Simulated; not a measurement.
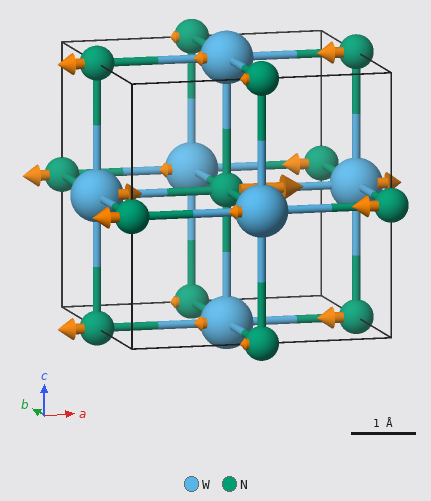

The lowest optical mode of a crystal of W$_{3}$N$_{4}$, space group Pm-3m (No. 221), at the zone centre. The orange arrows give the relative displacements of the atoms. Style: ball-and-stick. Shown: the cell of the calculation, slightly off an axis.

All numbers below come from DFT PBE, scalar-relativistic, plane waves, PAW. Settings: plane-wave cutoff 420 eV; k-point mesh 8 × 8 × 8; occupations fermi dirac; smearing width 0.15 eV; no spin polarisation.

The frequencies depend somewhat on the k-mesh and the smearing.

### Is the structure stable against all modes at this point?

No. This is the T₁u mode (triply degenerate; one member of the set is drawn) at 38.7i meV, the lowest optical level, infrared-active by symmetry. All motion is along a; it mainly bends the N–W bonds; the kinetic energy is shared as W 69 %, N 31 %. In this calculation the crystal has no gap, so free carriers would screen its infrared response. The frequency is imaginary, so the structure is unstable against this distortion. Freezing in the drawn pattern lowers the space group from Pm-3m to P4mm (No. 99). In all, 2 levels are unstable: T₁u 312i cm⁻¹, T₂u 97i cm⁻¹.

Timing: a run of the PBE phonon calculation behind this needed 2 min on 2 threads of Arm Neoverse V1, with a peak memory of 1.3 GiB. Command: `dft run input.yaml --threads 2 --pin off --max-ram 7168MiB --backend cpu --events-out ev --progress --plain --runs-dir out`. The host was shared, and the program was a development build.
